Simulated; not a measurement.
# Single-point calculation of HfS (part 2 of 3)

Continued. System: HfS (slab, 8 atoms in the cell). Method: DFT PBEsol, scalar-relativistic, plane waves, PAW, no spin polarisation; cutoff 420 eV, 12×12×1 k-mesh, Gaussian smearing of 0.1 eV. The structure derives from a Materials Project entry. It belongs to a series of runs on one base structure; here: vacuum: 3.

Geometry of the input (Å; fractional positions):
```
3.3584  0.0000  0.0000
-1.6792  2.9085  0.0000
0.0000  0.0000  14.9262
S  0.6667  0.3333  0.1005
Hf 0.0000  0.0000  0.2146
S  0.6667  0.3333  0.3288
Hf 0.0000  0.0000  0.4429
S  0.6667  0.3333  0.5571
Hf 0.0000  0.0000  0.6712
S  0.6667  0.3333  0.7854
Hf 0.0000  0.0000  0.8995
```

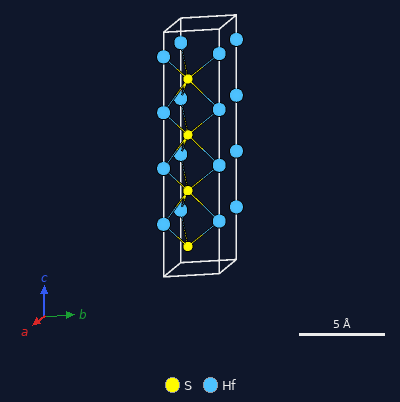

The structure (ball-and-stick view of the cell of the calculation, seen slightly off an axis). An atom can appear more than once, as a periodic image.

**Output, continued**
```
SCF iter   1: F=—  HF=-66555.015104 eV  |F-HF|=—  |Δ(HF+E_count)|=         —  Δρ=1.13e0  dr2=1.85e4  ethr=1.77e-3  p=3.202 e·Å  D=3.97e0 V/Å  ΔV_dip=-59.32 eV  dr2_dipole=4.90e4  V_vac-E_F(+/−)=-30.10/27.40 eV  ⟨swp⟩=25.9  Hψ=16310  notcnv=0  defer=38
efield: sawtooth ramp at fractional position 0.9800 (placed from the atoms, in the widest stretch of the axis that holds none; the zero of the levels goes with the place), width 0.0400; the density the first Hamiltonian is built on has a dipole p = 3.202 e·Å; the dipole correction subtracts the counter field D = 3.97e0 V/Å, which shifts the + side's vacuum level by -59.32 eV against the − side's; the planar-averaged density in the ramp window peaks in size at 1.9e0 e/Å³
preconditioner: auto → Kerker (q_TF=auto, 2.670 Å⁻¹)  [metal: Δε(μ)=0.073 eV  Ē_g=16.341 eV  σ=0.100 eV  W_gap=0.36  n_scr=54 (ndim 8)  ℏωp=29.8 eV  f_vac=0.008  D(μ)=2.67/eV (n_scr^D=8)]
SCF iter   2: F=—  HF=-68710.389127 eV  |F-HF|=—  |Δ(HF+E_count)|=    2.16e3  Δρ=1.98e0  dr2=4.81e4  ethr=1.77e-3  p=-3.709 e·Å  D=-4.60e0 V/Å  ΔV_dip=68.70 eV  dr2_dipole=1.34e5  V_vac-E_F(+/−)=36.42/-30.83 eV  ⟨swp⟩=27.2  Hψ=39445  notcnv=0  defer=209  recentre
SCF iter   3: F=—  HF=-66168.707595 eV  |F-HF|=—  |Δ(HF+E_count)|=    2.54e3  Δρ=3.78e-1  dr2=1.43e3  ethr=1.77e-3  p=1.234 e·Å  D=1.53e0 V/Å  ΔV_dip=-22.87 eV  dr2_dipole=5.18e3  V_vac-E_F(+/−)=-11.81/11.35 eV  ⟨swp⟩=19.4  Hψ=24806  notcnv=0  defer=97
SCF iter   4: F=—  HF=-66090.224408 eV  |F-HF|=—  |Δ(HF+E_count)|=    7.85e1  Δρ=3.81e-1  dr2=1.14e3  ethr=1.77e-3  p=0.061 e·Å  D=7.57e-2 V/Å  ΔV_dip=-1.13 eV  dr2_dipole=1.83e3  V_vac-E_F(+/−)=-1.21/0.49 eV  ⟨swp⟩=17.1  Hψ=12269  notcnv=0  defer=101
SCF iter   5: F=—  HF=-66039.379040 eV  |F-HF|=—  |Δ(HF+E_count)|=    5.08e1  Δρ=3.13e-1  dr2=7.00e2  ethr=1.77e-3  p=0.134 e·Å  D=1.66e-1 V/Å  ΔV_dip=-2.48 eV  dr2_dipole=1.09e3  V_vac-E_F(+/−)=-2.62/0.46 eV  ⟨swp⟩=9.2  Hψ=4059  notcnv=0  defer=101
SCF iter   6: F=—  HF=-65971.952278 eV  |F-HF|=—  |Δ(HF+E_count)|=    6.74e1  Δρ=1.72e-1  dr2=2.64e1  ethr=1.77e-3  p=0.468 e·Å  D=5.80e-1 V/Å  ΔV_dip=-8.66 eV  dr2_dipole=1.92e1  V_vac-E_F(+/−)=-7.50/1.49 eV  ⟨swp⟩=11.3  Hψ=7599  notcnv=0  defer=139
SCF iter   7: F=—  HF=-65958.365600 eV  |F-HF|=—  |Δ(HF+E_count)|=    1.36e1  Δρ=1.36e-1  dr2=1.72e1  ethr=1.77e-3  p=0.454 e·Å  D=5.63e-1 V/Å  ΔV_dip=-8.41 eV  dr2_dipole=1.07e1  V_vac-E_F(+/−)=-7.45/1.20 eV  ⟨swp⟩=6.9  Hψ=5023  notcnv=0  defer=105
SCF iter   8: F=—  HF=-65942.797850 eV  |F-HF|=—  |Δ(HF+E_count)|=    1.56e1  Δρ=3.74e-2  dr2=1.26e1  ethr=1.77e-3  p=0.346 e·Å  D=4.30e-1 V/Å  ΔV_dip=-6.42 eV  dr2_dipole=2.42e1  V_vac-E_F(+/−)=-6.83/-0.35 eV  ⟨swp⟩=7.3  Hψ=4347  notcnv=0  defer=107
SCF iter   9: F=—  HF=-65944.913912 eV  |F-HF|=—  |Δ(HF+E_count)|=    2.12e0  Δρ=5.55e-2  dr2=4.45e0  ethr=1.77e-3  p=0.441 e·Å  D=5.47e-1 V/Å  ΔV_dip=-8.16 eV  dr2_dipole=5.25e0  V_vac-E_F(+/−)=-7.48/0.75 eV  ⟨swp⟩=7.4  Hψ=4289  notcnv=0  defer=113
SCF iter  10: F=—  HF=-65942.577551 eV  |F-HF|=—  |Δ(HF+E_count)|=    2.34e0  Δρ=2.50e-2  dr2=4.27e0  ethr=1.77e-3  p=0.379 e·Å  D=4.71e-1 V/Å  ΔV_dip=-7.03 eV  dr2_dipole=4.97e0  V_vac-E_F(+/−)=-7.18/-0.11 eV  ⟨swp⟩=5.3  Hψ=3214  notcnv=0  defer=106
SCF iter  11: F=—  HF=-65942.168807 eV  |F-HF|=—  |Δ(HF+E_count)|=   4.09e-1  Δρ=1.38e-2  dr2=2.65e0  ethr=1.77e-3  p=0.381 e·Å  D=4.73e-1 V/Å  ΔV_dip=-7.05 eV  dr2_dipole=3.63e0  V_vac-E_F(+/−)=-7.25/-0.21 eV  ⟨swp⟩=2.4  Hψ=2506  notcnv=0  defer=103
SCF iter  12: F=—  HF=-65942.076445 eV  |F-HF|=—  |Δ(HF+E_count)|=   9.24e-2  Δρ=8.14e-3  dr2=1.03e0  ethr=1.77e-3  p=0.383 e·Å  D=4.76e-1 V/Å  ΔV_dip=-7.10 eV  dr2_dipole=1.34e0  V_vac-E_F(+/−)=-7.35/-0.31 eV  ⟨swp⟩=1.5  Hψ=1392  notcnv=0  defer=104
SCF iter  13: F=—  HF=-65942.018703 eV  |F-HF|=—  |Δ(HF+E_count)|=   5.77e-2  Δρ=4.37e-3  dr2=4.04e-1  ethr=8.03e-4  p=0.380 e·Å  D=4.72e-1 V/Å  ΔV_dip=-7.04 eV  dr2_dipole=7.41e-1  V_vac-E_F(+/−)=-7.39/-0.44 eV  ⟨swp⟩=4.6  Hψ=2075  notcnv=0  defer=106
SCF iter  14: F=—  HF=-65942.009239 eV  |F-HF|=—  |Δ(HF+E_count)|=   9.46e-3  Δρ=2.20e-3  dr2=1.20e-1  ethr=3.15e-4  p=0.378 e·Å  D=4.69e-1 V/Å  ΔV_dip=-7.00 eV  dr2_dipole=2.12e-1  V_vac-E_F(+/−)=-7.44/-0.50 eV  ⟨swp⟩=1.7  Hψ=1472  notcnv=0  defer=105
SCF iter  15: F=—  HF=-65942.008973 eV  |F-HF|=—  |Δ(HF+E_count)|=   2.65e-4  Δρ=1.79e-3  dr2=6.84e-2  ethr=9.34e-5  p=0.375 e·Å  D=4.66e-1 V/Å  ΔV_dip=-6.95 eV  dr2_dipole=1.16e-1  V_vac-E_F(+/−)=-7.45/-0.54 eV  ⟨swp⟩=1.7  Hψ=1406  notcnv=0  defer=103
SCF iter  16: F=—  HF=-65942.008641 eV  |F-HF|=—  |Δ(HF+E_count)|=   3.33e-4  Δρ=1.81e-3  dr2=4.03e-2  ethr=5.34e-5  p=0.376 e·Å  D=4.67e-1 V/Å  ΔV_dip=-6.97 eV  dr2_dipole=4.12e-2  V_vac-E_F(+/−)=-7.47/-0.53 eV  ⟨swp⟩=1.4  Hψ=1423  notcnv=0  defer=103
SCF iter  17: F=—  HF=-65942.008626 eV  |F-HF|=—  |Δ(HF+E_count)|=   1.46e-5  Δρ=1.78e-3  dr2=4.60e-2  ethr=3.15e-5  p=0.376 e·Å  D=4.67e-1 V/Å  ΔV_dip=-6.97 eV  dr2_dipole=4.82e-2  V_vac-E_F(+/−)=-7.46/-0.52 eV  ⟨swp⟩=1.5  Hψ=1448  notcnv=0  defer=103
SCF iter  18: F=—  HF=-65942.008296 eV  |F-HF|=—  |Δ(HF+E_count)|=   3.30e-4  Δρ=1.67e-3  dr2=3.64e-2  ethr=3.15e-5  p=0.377 e·Å  D=4.67e-1 V/Å  ΔV_dip=-6.98 eV  dr2_dipole=2.65e-2  V_vac-E_F(+/−)=-7.47/-0.51 eV  ⟨swp⟩=1.7  Hψ=1376  notcnv=0  defer=103
SCF iter  19: F=—  HF=-65942.007995 eV  |F-HF|=—  |Δ(HF+E_count)|=   3.01e-4  Δρ=1.53e-3  dr2=3.03e-2  ethr=2.84e-5  p=0.376 e·Å  D=4.66e-1 V/Å  ΔV_dip=-6.96 eV  dr2_dipole=2.40e-2  V_vac-E_F(+/−)=-7.47/-0.52 eV  ⟨swp⟩=1.6  Hψ=1445  notcnv=0  defer=103
SCF iter  20: F=—  HF=-65942.007822 eV  |F-HF|=—  |Δ(HF+E_count)|=   1.72e-4  Δρ=1.51e-3  dr2=2.89e-2  ethr=2.37e-5  p=0.375 e·Å  D=4.66e-1 V/Å  ΔV_dip=-6.96 eV  dr2_dipole=2.46e-2  V_vac-E_F(+/−)=-7.47/-0.53 eV  ⟨swp⟩=1.5  Hψ=1373  notcnv=0  defer=103
SCF iter  21: F=—  HF=-65942.007304 eV  |F-HF|=—  |Δ(HF+E_count)|=   5.18e-4  Δρ=1.58e-3  dr2=1.46e-2  ethr=2.25e-5  p=0.376 e·Å  D=4.67e-1 V/Å  ΔV_dip=-6.97 eV  dr2_dipole=7.91e-4  V_vac-E_F(+/−)=-7.48/-0.52 eV  ⟨swp⟩=1.6  Hψ=1415  notcnv=0  defer=102
SCF iter  22: F=—  HF=-65942.006165 eV  |F-HF|=—  |Δ(HF+E_count)|=   1.14e-3  Δρ=1.45e-3  dr2=1.44e-2  ethr=1.14e-5  p=0.374 e·Å  D=4.64e-1 V/Å  ΔV_dip=-6.93 eV  dr2_dipole=1.19e-2  V_vac-E_F(+/−)=-7.47/-0.55 eV  ⟨swp⟩=1.5  Hψ=1455  notcnv=0  defer=102
SCF iter  23: F=—  HF=-65942.005997 eV  |F-HF|=—  |Δ(HF+E_count)|=   1.68e-4  Δρ=1.47e-3  dr2=1.37e-2  ethr=1.13e-5  p=0.373 e·Å  D=4.63e-1 V/Å  ΔV_dip=-6.91 eV  dr2_dipole=1.52e-2  V_vac-E_F(+/−)=-7.46/-0.55 eV  ⟨swp⟩=1.2  Hψ=1364  notcnv=0  defer=102
SCF iter  24: F=—  HF=-65942.005890 eV  |F-HF|=—  |Δ(HF+E_count)|=   1.07e-4  Δρ=1.41e-3  dr2=9.34e-3  ethr=1.07e-5  p=0.372 e·Å  D=4.62e-1 V/Å  ΔV_dip=-6.89 eV  dr2_dipole=9.72e-3  V_vac-E_F(+/−)=-7.46/-0.56 eV  ⟨swp⟩=1.3  Hψ=1370  notcnv=0  defer=102
SCF iter  25: F=—  HF=-65942.005852 eV  |F-HF|=—  |Δ(HF+E_count)|=   3.76e-5  Δρ=1.30e-3  dr2=1.07e-2  ethr=7.29e-6  p=0.371 e·Å  D=4.61e-1 V/Å  ΔV_dip=-6.88 eV  dr2_dipole=1.60e-2  V_vac-E_F(+/−)=-7.46/-0.57 eV  ⟨swp⟩=1.3  Hψ=1425  notcnv=0  defer=102
SCF iter  26: F=—  HF=-65942.005679 eV  |F-HF|=—  |Δ(HF+E_count)|=   1.73e-4  Δρ=1.10e-3  dr2=6.85e-3  ethr=7.29e-6  p=0.371 e·Å  D=4.61e-1 V/Å  ΔV_dip=-6.87 eV  dr2_dipole=5.27e-3  V_vac-E_F(+/−)=-7.46/-0.57 eV  ⟨swp⟩=1.3  Hψ=1397  notcnv=0  defer=102
SCF iter  27: F=—  HF=-65942.005481 eV  |F-HF|=—  |Δ(HF+E_count)|=   1.98e-4  Δρ=7.36e-4  dr2=5.33e-3  ethr=5.35e-6  p=0.370 e·Å  D=4.60e-1 V/Å  ΔV_dip=-6.86 eV  dr2_dipole=6.38e-3  V_vac-E_F(+/−)=-7.45/-0.58 eV  ⟨swp⟩=1.6  Hψ=1389  notcnv=0  defer=102
SCF iter  28: F=—  HF=-65942.005074 eV  |F-HF|=—  |Δ(HF+E_count)|=   4.07e-4  Δρ=4.55e-4  dr2=2.11e-3  ethr=4.17e-6  p=0.371 e·Å  D=4.61e-1 V/Å  ΔV_dip=-6.88 eV  dr2_dipole=1.50e-3  V_vac-E_F(+/−)=-7.45/-0.56 eV  ⟨swp⟩=1.5  Hψ=1424  notcnv=0  defer=102
SCF iter  29: F=—  HF=-65942.004869 eV  |F-HF|=—  |Δ(HF+E_count)|=   2.05e-4  Δρ=2.48e-4  dr2=1.50e-3  ethr=1.65e-6  p=0.372 e·Å  D=4.61e-1 V/Å  ΔV_dip=-6.89 eV  dr2_dipole=4.34e-3  V_vac-E_F(+/−)=-7.44/-0.54 eV  ⟨swp⟩=2.1  Hψ=1546  notcnv=0  defer=102
SCF iter  30: F=—  HF=-65942.004802 eV  |F-HF|=—  |Δ(HF+E_count)|=   6.74e-5  Δρ=1.80e-4  dr2=2.90e-4  ethr=1.17e-6  p=0.372 e·Å  D=4.62e-1 V/Å  ΔV_dip=-6.90 eV  dr2_dipole=4.68e-4  V_vac-E_F(+/−)=-7.44/-0.53 eV  ⟨swp⟩=1.3  Hψ=1368  notcnv=0  defer=102
SCF iter  31: F=—  HF=-65942.004810 eV  |F-HF|=—  |Δ(HF+E_count)|=   8.46e-6  Δρ=1.14e-4  dr2=3.56e-4  ethr=2.27e-7  p=0.372 e·Å  D=4.62e-1 V/Å  ΔV_dip=-6.90 eV  dr2_dipole=1.28e-3  V_vac-E_F(+/−)=-7.44/-0.53 eV  ⟨swp⟩=2.2  Hψ=1560  notcnv=0  defer=102
SCF iter  32: F=—  HF=-65942.004798 eV  |F-HF|=—  |Δ(HF+E_count)|=   1.22e-5  Δρ=7.22e-5  dr2=1.80e-4  ethr=2.27e-7  p=0.373 e·Å  D=4.63e-1 V/Å  ΔV_dip=-6.91 eV  dr2_dipole=4.88e-4  V_vac-E_F(+/−)=-7.44/-0.53 eV  ⟨swp⟩=1.5  Hψ=1396  notcnv=0  defer=102
SCF iter  33: F=—  HF=-65942.004798 eV  |F-HF|=—  |Δ(HF+E_count)|=   4.03e-7  Δρ=4.32e-5  dr2=4.96e-5  ethr=1.40e-7  p=0.373 e·Å  D=4.63e-1 V/Å  ΔV_dip=-6.91 eV  dr2_dipole=1.19e-4  V_vac-E_F(+/−)=-7.44/-0.53 eV  ⟨swp⟩=1.3  Hψ=1376  notcnv=0  defer=102
SCF iter  34: F=—  HF=-65942.004754 eV  |F-HF|=—  |Δ(HF+E_count)|=   4.40e-5  Δρ=2.00e-5  dr2=2.44e-6  ethr=3.88e-8  p=0.373 e·Å  D=4.63e-1 V/Å  ΔV_dip=-6.91 eV  dr2_dipole=3.37e-6  V_vac-E_F(+/−)=-7.44/-0.53 eV  ⟨swp⟩=1.6  Hψ=1511  notcnv=0  defer=102
SCF iter  35: F=—  HF=-65942.004754 eV  |F-HF|=—  |Δ(HF+E_count)|=   4.71e-7  Δρ=2.55e-5  dr2=2.50e-5  ethr=1.91e-9  p=0.373 e·Å  D=4.63e-1 V/Å  ΔV_dip=-6.91 eV  dr2_dipole=7.77e-5  V_vac-E_F(+/−)=-7.44/-0.53 eV  ⟨swp⟩=2.6  Hψ=1607  notcnv=0  defer=102
SCF iter  36: F=—  HF=-65942.004754 eV  |F-HF|=—  |Δ(HF+E_count)|=   6.88e-7  Δρ=8.73e-6  dr2=2.06e-6  ethr=1.91e-9  p=0.373 e·Å  D=4.63e-1 V/Å  ΔV_dip=-6.91 eV  dr2_dipole=6.93e-6  V_vac-E_F(+/−)=-7.44/-0.53 eV  ⟨swp⟩=2.2  Hψ=1587  notcnv=0  defer=102
SCF iter  37: F=—  HF=-65942.004754 eV  |F-HF|=—  |Δ(HF+E_count)|=   3.36e-8  Δρ=9.62e-6  dr2=3.16e-6  ethr=1.61e-9  p=0.373 e·Å  D=4.63e-1 V/Å  ΔV_dip=-6.91 eV  dr2_dipole=1.07e-5  V_vac-E_F(+/−)=-7.44/-0.53 eV  ⟨swp⟩=1.0  Hψ=1361  notcnv=0  defer=102
SCF iter  38: F=—  HF=-65942.004754 eV  |F-HF|=—  |Δ(HF+E_count)|=   8.67e-8  Δρ=2.84e-6  dr2=1.77e-7  ethr=1.61e-9  p=0.373 e·Å  D=4.63e-1 V/Å  ΔV_dip=-6.91 eV  dr2_dipole=6.20e-7  V_vac-E_F(+/−)=-7.44/-0.53 eV  ⟨swp⟩=1.2  Hψ=1372  notcnv=0  defer=102
SCF iter  39: F=-65942.004754 eV  HF=-65942.004754 eV  |F-HF|=1.47e-8  |Δ(HF+E_count)|=   6.29e-9  Δρ=1.58e-6  dr2=7.73e-9  ethr=7.81e-11  p=0.373 e·Å  D=4.63e-1 V/Å  ΔV_dip=-6.91 eV  dr2_dipole=8.36e-9  V_vac-E_F(+/−)=-7.44/-0.53 eV  ⟨swp⟩=18.1  Hψ=8376  notcnv=0
WARN: efield: at this solve's end the planar-averaged density reaches 1.94e0 e/Å³ inside the ramp window [0.9130, 0.0870] (bound 1e-5 e/Å³); the window's nearer edge stands 0.20 Å from this solve's nearest atom along the axis. Its work functions, free energy, forces, stress, dipole, levels and responses can be off, and this figure does not tell by how much. The cell may have no vacuum along `efield.axis`. A short vacuum, a low `basis.ecutwfc` or `basis.ecutrho_ratio` and negative occupations (`scf.occupations.method`) can put density there. See the manual's quickstart, § The vacuum guard
SCF 1 converged in 39 iterations: F = -65942.004754 eV  dr2 = 7.73e-9
  greatest PAW one-centre occupation: 0.998 electrons in one spin orbital (limit 2), on the Hf atom at site 7 (counted from 0), in its partial waves of l = 3
```

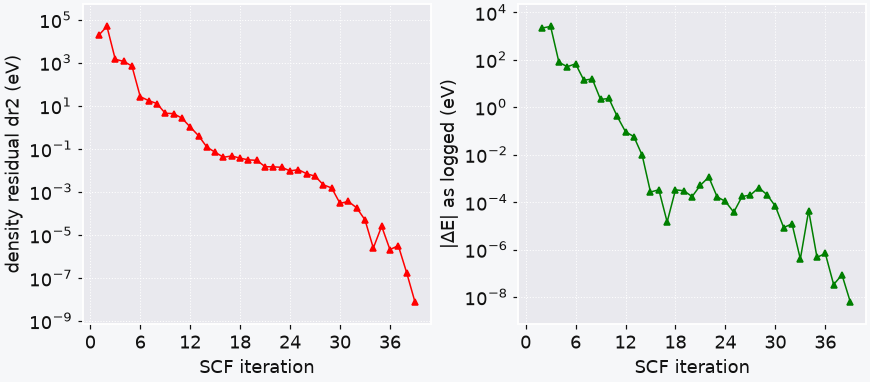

Convergence of the self-consistent field: density residual dr2 and size of the energy change against the SCF iteration. The residual falls unevenly and jumps up by a factor of two or more 2 times on the way down.

```
SCF converged after 39 iterations
Free energy (F): -65942.004754 eV
Harris-Foulkes:  -65942.004754 eV  (|F-HF|=1.47e-8)
Internal energy: -65941.990647 eV  (E = F + TS)
E sigma→0 (E₀):  -65941.997700 eV
Entropy (-TS):   -0.014106 eV (-1.763 meV/atom)
Fermi energy:    16.560104 eV
Dipole field:    D = 0.462733 V/Å  (p = 0.372839 e·Å, saw-weighted, corrected)
Work function:   Φ+ = -7.4422 eV (in doubt: plateau slope 1.4e1 eV/Å)   Φ− = -0.5264 eV (in doubt: plateau slope 1.6e1 eV/Å)
Levels:          The Fermi level and band energies are counted from a zero that moves with the ramp; work functions are not
Vacuum region:   at the solve's end the planar-averaged density reaches 1.94e0 e/Å³ inside the ramp window [0.9130, 0.0870] (bound 1e-5 e/Å³)
```

Cost: the PBEsol single point behind this (8 atoms in its input) needed 1.9 min of wall time on one thread of Intel Xeon Platinum 8259CL (Skylake/Cascade Lake), with a peak memory of 0.52 GiB. The command was `dft run input.yaml --threads 1 --pin off --max-ram 2560MiB --backend cpu --events-out ev --progress --plain --runs-dir out`. The host was shared with other jobs. The program was a development build.
